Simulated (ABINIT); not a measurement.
# Run report: Ir₂P, phonons q calculation (part 3 of 3)

Continued. System: Ir₂P (Fm-3m, 3 atoms in the cell). Method: Kohn-Sham DFT of a periodic cell, LDA, PseudoDojo NC SR LDA v0.4.1 standard, no spin polarisation (ABINIT 10.8.3); cutoff 816.34 eV, 4×4×4 k-mesh, fermi-dirac of 0.05 eV. The structure derives from an entry of the Crystallography Open Database.

Geometry of the input (Å; fractional positions):
```
0.0000  2.7521  2.7521
2.7521  0.0000  2.7521
2.7521  2.7521  0.0000
Ir 0.7500  0.7500  0.7500
Ir 0.2500  0.2500  0.2500
P  0.0000  0.0000  0.0000
```

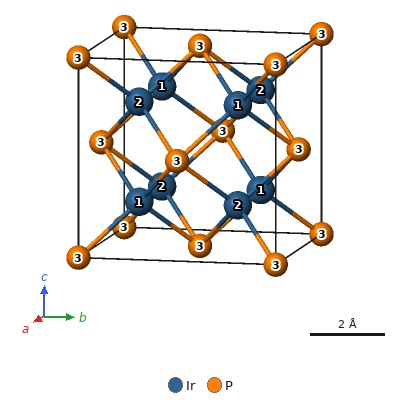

Fig. 1: The input geometry (ball-and-stick view of the cell 4 times as large as that of the calculation, set on its symmetry axes, seen slightly off an axis; atoms are numbered from 1 in the order of the input). An atom can appear more than once, as a periodic image.

Log, continued
```
================================================================================

 ---- first-order wavefunction calculations are completed ----

 ==> Compute Derivative Database <==

  Dynamical matrix, in cartesian coordinates,
   if specified in the inputs, asr has been imposed
     j1       j2             matrix element
  dir pert dir pert     real part    imaginary part

   1    1   1    1         0.1732768296        -0.0000000000
   1    1   2    3         0.0287257312         0.0287260631
   1    1   3    3         0.0287260631        -0.0287257312

   2    1   2    1         0.1584285023         0.0000000000
   2    1   3    1         0.0000000000         0.0030748446
   2    1   2    2        -0.0000000000        -0.1356706438
   2    1   3    2         0.0155164929         0.0000000000
   2    1   1    3         0.0312897578         0.0312901773

   3    1   2    1         0.0000000000        -0.0030748446
   3    1   3    1         0.1584285023        -0.0000000000
   3    1   2    2         0.0155164929         0.0000000000
   3    1   3    2         0.0000000000         0.1356706438
   3    1   1    3         0.0312901773        -0.0312897578

   1    2   1    2         0.1732768296        -0.0000000000
   1    2   2    3        -0.0287260631         0.0287257312
   1    2   3    3        -0.0287257312        -0.0287260631

   2    2   2    1        -0.0000000000         0.1356706438
   2    2   3    1         0.0155164929        -0.0000000000
   2    2   2    2         0.1584285023         0.0000000000
   2    2   3    2         0.0000000000        -0.0030748446
   2    2   1    3        -0.0312901773         0.0312897578

   3    2   2    1         0.0155164929        -0.0000000000
   3    2   3    1         0.0000000000        -0.1356706438
   3    2   2    2         0.0000000000         0.0030748446
   3    2   3    2         0.1584285023        -0.0000000000
   3    2   1    3        -0.0312897578        -0.0312901773

   1    3   2    1         0.0312897713        -0.0312901837
   1    3   3    1         0.0312901837         0.0312897713
   1    3   2    2        -0.0312901837        -0.0312897713
   1    3   3    2        -0.0312897713         0.0312901837
   1    3   1    3         0.1224233354        -0.0000000000

   2    3   1    1         0.0287257537        -0.0287260725
   2    3   1    2        -0.0287260725        -0.0287257537
   2    3   2    3         0.1620388889        -0.0000000021

   3    3   1    1         0.0287260725         0.0287257537
   3    3   1    2        -0.0287257537         0.0287260725
   3    3   3    3         0.1620388889        -0.0000000021

  Phonon wavevector (reduced coordinates) :  0.50000  0.25000  0.75000
 Phonon energies in Hartree :
   1.090454E-04  3.435217E-04  6.528733E-04  6.528733E-04  7.469731E-04
   9.353299E-04  1.553741E-03  1.714107E-03  1.714107E-03
 Phonon frequencies in cm-1    :
   2.393270E+01  7.539430E+01  1.432891E+02  1.432891E+02  1.639416E+02
   2.052812E+02  3.410068E+02  3.762031E+02  3.762031E+02

================================================================================
== DATASET  3 ==================================================================

--- !DatasetInfo
iteration_state: {dtset: 3, }
dimensions: {natom: 3, nkpt: 256, mband: 28, nsppol: 1, nspinor: 1, nspden: 1, mpw: 2220, }
cutoff_energies: {ecut:  30.0, pawecutdg:  -1.0, }
electrons: {nelect:   3.90000000E+01, charge:   0.00000000E+00, occopt:   3.00000000E+00, tsmear:   1.83746611E-03, }
meta: {optdriver: 1, rfphon: 1, }
...

 mkfilename : getwfk/=0, take file _WFK from output of DATASET   1.

 Exchange-correlation functional for the present dataset will be:
  LDA: Perdew-Wang 92 LSD fit to Ceperley-Alder data - ixc=7
  J.P.Perdew and Y.Wang, PRB 45, 13244 (1992)

 Real(R)+Recip(G) space primitive vectors, cartesian coordinates (Bohr,Bohr^-1):
 R(1)=  0.0000000  5.2007022  5.2007022  G(1)= -0.0961409  0.0961409  0.0961409
 R(2)=  5.2007022  0.0000000  5.2007022  G(2)=  0.0961409 -0.0961409  0.0961409
 R(3)=  5.2007022  5.2007022  0.0000000  G(3)=  0.0961409  0.0961409 -0.0961409
 Unit cell volume ucvol=  2.8132995E+02 bohr^3
 Angles (23,13,12)=  6.00000000E+01  6.00000000E+01  6.00000000E+01 degrees
 setup1 : take into account q-point for computing boxcut.

 getcut: wavevector=  0.5000  0.0000  0.5000  ngfft=  40  40  40
         ecut(hartree)=     30.000   => boxcut(ratio)=   2.15132
--------------------------------------------------------------------------------

 ==>  initialize data related to q vector <==

 The list of irreducible perturbations for this q vector is:
    1)    idir= 1    ipert=   1
    2)    idir= 2    ipert=   1
    3)    idir= 1    ipert=   3
    4)    idir= 2    ipert=   3

================================================================================

 The perturbation idir=   3  ipert=   1 is
 symmetric of a previously calculated perturbation.
 So, its SCF calculation is not needed.

 The perturbation idir=   1  ipert=   2 is
 symmetric of a previously calculated perturbation.
 So, its SCF calculation is not needed.

 The perturbation idir=   2  ipert=   2 is
 symmetric of a previously calculated perturbation.
 So, its SCF calculation is not needed.

 The perturbation idir=   3  ipert=   2 is
 symmetric of a previously calculated perturbation.
 So, its SCF calculation is not needed.

 The perturbation idir=   3  ipert=   3 is
 symmetric of a previously calculated perturbation.
 So, its SCF calculation is not needed.

--------------------------------------------------------------------------------
 Perturbation wavevector (in red.coord.)   0.500000  0.000000  0.500000
 Perturbation : displacement of atom   1   along direction   1
 The set of symmetries contains only one element for this perturbation.
 symkpt : not enough symmetry to change the number of k points.

--------------------------------------------------------------------------------

--------------------------------------------------------------------------------

 dfpt_looppert : total number of electrons, from k and k+q
  fully or partially occupied states are    3.900000E+01 and    3.900000E+01.
 Initialisation of the first-order wave-functions :
  ireadwf=   0

--- !BeginCycle
iteration_state: {dtset: 3, }
solver: {iscf: 7, nstep: 80, nline: 4, wfoptalg: 0, }
tolerances: {tolvrs: 1.00E-09, }
...

     iter   2DEtotal(Ha)        deltaE(Ha) residm    vres2
-ETOT  1   13.158688540063     -5.313E+03 6.145E+00 2.489E+04
 ETOT  2   9.1570605002155     -4.002E+00 7.334E-02 3.659E+03
 ETOT  3   8.6547205778354     -5.023E-01 3.777E-03 8.489E+01
 ETOT  4   8.6451227066311     -9.598E-03 4.329E-04 7.186E-01
 ETOT  5   8.6449995352561     -1.232E-04 2.586E-05 4.982E-02
 ETOT  6   8.6449921337519     -7.402E-06 5.014E-06 1.137E-03
 ETOT  7   8.6449918967376     -2.370E-07 2.936E-07 3.293E-05
 ETOT  8   8.6449918900073     -6.730E-09 6.455E-08 1.076E-06
 ETOT  9   8.6449918897144     -2.929E-10 3.623E-09 1.411E-08
 ETOT 10   8.6449918897235      9.095E-12 8.076E-10 2.124E-10

 At SCF step   10       vres2   =  2.12E-10 < tolvrs=  1.00E-09 =>converged.
================================================================================

 ----iterations are completed or convergence reached----

 Mean square residual over all n,k,spin=   12.786E-13; max=  80.758E-11

 2DEtotal=    0.8644991890E+01 Ha. Also 2DEtotal=    0.235242213405E+03 eV
    (2DErelax=   -5.3172912422E+03 Ha. 2DEnonrelax=    5.3259362341E+03 Ha)
    (  non-var. 2DEtotal :    8.6449976027E+00 Ha)

--------------------------------------------------------------------------------
 Perturbation wavevector (in red.coord.)   0.500000  0.000000  0.500000
 Perturbation : displacement of atom   1   along direction   2
 Found     2 symmetries that leave the perturbation invariant.
 symkpt : the number of k-points, thanks to the symmetries,
 is reduced to   144 .

--------------------------------------------------------------------------------

--------------------------------------------------------------------------------

 dfpt_looppert : total number of electrons, from k and k+q
  fully or partially occupied states are    3.900000E+01 and    3.900000E+01.
 Initialisation of the first-order wave-functions :
  ireadwf=   0

--- !BeginCycle
iteration_state: {dtset: 3, }
solver: {iscf: 7, nstep: 80, nline: 4, wfoptalg: 0, }
tolerances: {tolvrs: 1.00E-09, }
...

     iter   2DEtotal(Ha)        deltaE(Ha) residm    vres2
-ETOT  1   11.805123410356     -5.134E+03 5.319E+00 1.003E+04
 ETOT  2   8.7989372831807     -3.006E+00 7.668E-02 9.547E+02
 ETOT  3   8.5808090358478     -2.181E-01 2.148E-03 1.387E+01
 ETOT  4   8.5775999731686     -3.209E-03 2.788E-04 1.041E-01
 ETOT  5   8.5775928069015     -7.166E-06 1.420E-05 8.652E-02
 ETOT  6   8.5775834344086     -9.372E-06 2.559E-06 4.483E-02
 ETOT  7   8.5775728928302     -1.054E-05 1.538E-07 2.822E-04
 ETOT  8   8.5775729387597      4.593E-08 3.388E-08 5.909E-04
 ETOT  9   8.5775728316912     -1.071E-07 1.560E-09 8.340E-07
 ETOT 10   8.5775728313738     -3.174E-10 3.225E-10 2.098E-09
 ETOT 11   8.5775728315193      1.455E-10 1.709E-11 1.229E-09
 ETOT 12   8.5775728314138     -1.055E-10 3.029E-12 1.957E-09
 ETOT 13   8.5775728314829      6.912E-11 1.898E-13 7.275E-12

 At SCF step   13       vres2   =  7.27E-12 < tolvrs=  1.00E-09 =>converged.
================================================================================

 ----iterations are completed or convergence reached----

 Mean square residual over all n,k,spin=   32.641E-17; max=  18.983E-14

 2DEtotal=    0.8577572831E+01 Ha. Also 2DEtotal=    0.233407647371E+03 eV
    (2DErelax=   -5.1367358647E+03 Ha. 2DEnonrelax=    5.1453134375E+03 Ha)
    (  non-var. 2DEtotal :    8.5775727650E+00 Ha)

--------------------------------------------------------------------------------
 Perturbation wavevector (in red.coord.)   0.500000  0.000000  0.500000
 Perturbation : displacement of atom   3   along direction   1
 Found     2 symmetries that leave the perturbation invariant.
 symkpt : the number of k-points, thanks to the symmetries,
 is reduced to   128 .

--------------------------------------------------------------------------------

--------------------------------------------------------------------------------

 dfpt_looppert : total number of electrons, from k and k+q
  fully or partially occupied states are    3.900000E+01 and    3.900000E+01.
 Initialisation of the first-order wave-functions :
  ireadwf=   0

--- !BeginCycle
iteration_state: {dtset: 3, }
solver: {iscf: 7, nstep: 80, nline: 4, wfoptalg: 0, }
tolerances: {tolvrs: 1.00E-09, }
...

     iter   2DEtotal(Ha)        deltaE(Ha) residm    vres2
-ETOT  1   12.432325918584     -2.156E+02 2.949E+00 1.968E+04
 ETOT  2   18.655739716127      6.223E+00 1.048E-01 5.718E+04
 ETOT  3   9.6761497222380     -8.980E+00 2.098E-02 2.295E+03
 ETOT  4   9.2961123409734     -3.800E-01 1.145E-03 8.725E+00
 ETOT  5   9.2946704866096     -1.442E-03 3.164E-04 4.414E-02
 ETOT  6   9.2946614754281     -9.011E-06 1.811E-05 4.339E-04
 ETOT  7   9.2946613572990     -1.181E-07 4.370E-06 2.368E-05
 ETOT  8   9.2946613522016     -5.097E-09 3.214E-07 1.469E-06
 ETOT  9   9.2946613519796     -2.221E-10 7.678E-08 3.825E-07
 ETOT 10   9.2946613519175     -6.204E-11 6.050E-09 1.794E-08
 ETOT 11   9.2946613519095     -7.987E-12 1.489E-09 3.221E-11

 At SCF step   11       vres2   =  3.22E-11 < tolvrs=  1.00E-09 =>converged.
================================================================================

 ----iterations are completed or convergence reached----

 Mean square residual over all n,k,spin=   18.369E-13; max=  14.887E-10

 2DEtotal=    0.9294661352E+01 Ha. Also 2DEtotal=    0.252920620072E+03 eV
    (2DErelax=   -2.1877256712E+02 Ha. 2DEnonrelax=    2.2806722847E+02 Ha)
    (  non-var. 2DEtotal :    9.2946616024E+00 Ha)

--------------------------------------------------------------------------------
 Perturbation wavevector (in red.coord.)   0.500000  0.000000  0.500000
 Perturbation : displacement of atom   3   along direction   2
 Found     2 symmetries that leave the perturbation invariant.
 symkpt : the number of k-points, thanks to the symmetries,
 is reduced to   144 .

--------------------------------------------------------------------------------

--------------------------------------------------------------------------------

 dfpt_looppert : total number of electrons, from k and k+q
  fully or partially occupied states are    3.900000E+01 and    3.900000E+01.
 Initialisation of the first-order wave-functions :
  ireadwf=   0

--- !BeginCycle
iteration_state: {dtset: 3, }
solver: {iscf: 7, nstep: 80, nline: 4, wfoptalg: 0, }
tolerances: {tolvrs: 1.00E-09, }
...

     iter   2DEtotal(Ha)        deltaE(Ha) residm    vres2
-ETOT  1   8.4570585218244     -2.040E+02 1.692E+00 8.882E+03
 ETOT  2   6.8626589587197     -1.594E+00 4.207E-02 1.062E+03
 ETOT  3   6.6303451037842     -2.323E-01 2.586E-03 4.595E+00
 ETOT  4   6.6291274168255     -1.218E-03 1.628E-04 6.996E-02
 ETOT  5   6.6291275106992      9.387E-08 1.933E-05 6.258E-02
 ETOT  6   6.6291138082378     -1.370E-05 2.318E-06 9.319E-03
 ETOT  7   6.6291113714257     -2.437E-06 2.243E-07 1.383E-04
 ETOT  8   6.6291113696757     -1.750E-09 3.237E-08 1.399E-04
 ETOT  9   6.6291113459248     -2.375E-08 3.028E-09 7.373E-08
 ETOT 10   6.6291113459037     -2.112E-11 4.634E-10 2.352E-10

 At SCF step   10       vres2   =  2.35E-10 < tolvrs=  1.00E-09 =>converged.
================================================================================

 ----iterations are completed or convergence reached----

 Mean square residual over all n,k,spin=   92.585E-14; max=  46.343E-11

 2DEtotal=    0.6629111346E+01 Ha. Also 2DEtotal=    0.180387309301E+03 eV
    (2DErelax=   -2.0581330774E+02 Ha. 2DEnonrelax=    2.1244241908E+02 Ha)
    (  non-var. 2DEtotal :    6.6291111127E+00 Ha)

================================================================================

 ---- first-order wavefunction calculations are completed ----

 ==> Compute Derivative Database <==

  Dynamical matrix, in cartesian coordinates,
   if specified in the inputs, asr has been imposed
     j1       j2             matrix element
  dir pert dir pert     real part    imaginary part

   1    1   1    1         0.1585665441         0.0000002958
   1    1   1    2         0.1143046093        -0.0000000575
   1    1   3    3        -0.0644013207        -0.0000005170

   2    1   2    1         0.1610578782         0.0000005915
   2    1   2    2        -0.1529342950        -0.0000000575

   3    1   3    1         0.1585665441         0.0000002958
   3    1   3    2         0.1143046093        -0.0000000575
   3    1   1    3        -0.0644013207        -0.0000005170

   1    2   1    1         0.1143046093        -0.0000000575
   1    2   1    2         0.1585665441         0.0000002958
   1    2   3    3        -0.0644013207        -0.0000005170

   2    2   2    1        -0.1529342950        -0.0000000575
   2    2   2    2         0.1610578782         0.0000005915

   3    2   3    1         0.1143046093        -0.0000000575
   3    2   3    2         0.1585665441         0.0000002958
   3    2   1    3        -0.0644013207        -0.0000005170

   1    3   3    1        -0.0644013774         0.0000006931
   1    3   3    2        -0.0644013774         0.0000006931
   1    3   1    3         0.1225465812        -0.0000000001

   2    3   2    3         0.2210981894        -0.0000000002

   3    3   1    1        -0.0644013774         0.0000006931
   3    3   1    2        -0.0644013774         0.0000006931
   3    3   3    3         0.1225465812        -0.0000000001

  Phonon wavevector (reduced coordinates) :  0.50000  0.00000  0.50000
 Phonon energies in Hartree :
   1.522630E-04  3.554151E-04  3.554151E-04  7.239327E-04  7.239327E-04
   9.466296E-04  1.557276E-03  1.557276E-03  1.978862E-03
 Phonon frequencies in cm-1    :
   3.341787E+01  7.800460E+01  7.800460E+01  1.588849E+02  1.588849E+02
   2.077612E+02  3.417827E+02  3.417827E+02  4.343101E+02

== END DATASET(S) ==============================================================
================================================================================

 -outvars: echo values of variables after computation  --------
            acell      7.3549036521E+00  7.3549036521E+00  7.3549036521E+00 Bohr
           etotal1    -2.3692695966E+02
           etotal2     7.6939351832E+00
           etotal3     6.6291113459E+00
            fcart1     2.1909844051E-31 -5.0561178580E-32 -5.0561178580E-32
                      -6.1516100605E-31 -7.5841767869E-32  5.3089237509E-31
                       3.9606256554E-31  1.2640294645E-31 -4.8033119651E-31
            fcart2     0.0000000000E+00  0.0000000000E+00  0.0000000000E+00
                       0.0000000000E+00  0.0000000000E+00  0.0000000000E+00
                       0.0000000000E+00  0.0000000000E+00  0.0000000000E+00
            fcart3     0.0000000000E+00  0.0000000000E+00  0.0000000000E+00
                       0.0000000000E+00  0.0000000000E+00  0.0000000000E+00
                       0.0000000000E+00  0.0000000000E+00  0.0000000000E+00
            rprim      0.0000000000E+00  7.0710678120E-01  7.0710678120E-01
                       7.0710678120E-01  0.0000000000E+00  7.0710678120E-01
                       7.0710678120E-01  7.0710678120E-01  0.0000000000E+00
           strten1     7.0228180243E-06  7.0228180243E-06  7.0228180243E-06
                       0.0000000000E+00  0.0000000000E+00  0.0000000000E+00
           strten2     0.0000000000E+00  0.0000000000E+00  0.0000000000E+00
                       0.0000000000E+00  0.0000000000E+00  0.0000000000E+00
           strten3     0.0000000000E+00  0.0000000000E+00  0.0000000000E+00
                       0.0000000000E+00  0.0000000000E+00  0.0000000000E+00
           xangst      4.1281396623E+00  4.1281396623E+00  4.1281396623E+00
                       1.3760465541E+00  1.3760465541E+00  1.3760465541E+00
                       0.0000000000E+00  0.0000000000E+00  0.0000000000E+00
             xred      7.5000000000E-01  7.5000000000E-01  7.5000000000E-01
                       2.5000000000E-01  2.5000000000E-01  2.5000000000E-01
                       0.0000000000E+00  0.0000000000E+00  0.0000000000E+00
 Calculation completed.
```

Run time: the ABINIT run behind this took 16 min of wall time on 4 MPI ranks of Intel Xeon 6975P-C (Granite Rapids). Command: `mpirun --bind-to none -np 4 abinit run.abi > log 2>&1`. The host was shared with other jobs, which can slow a run.
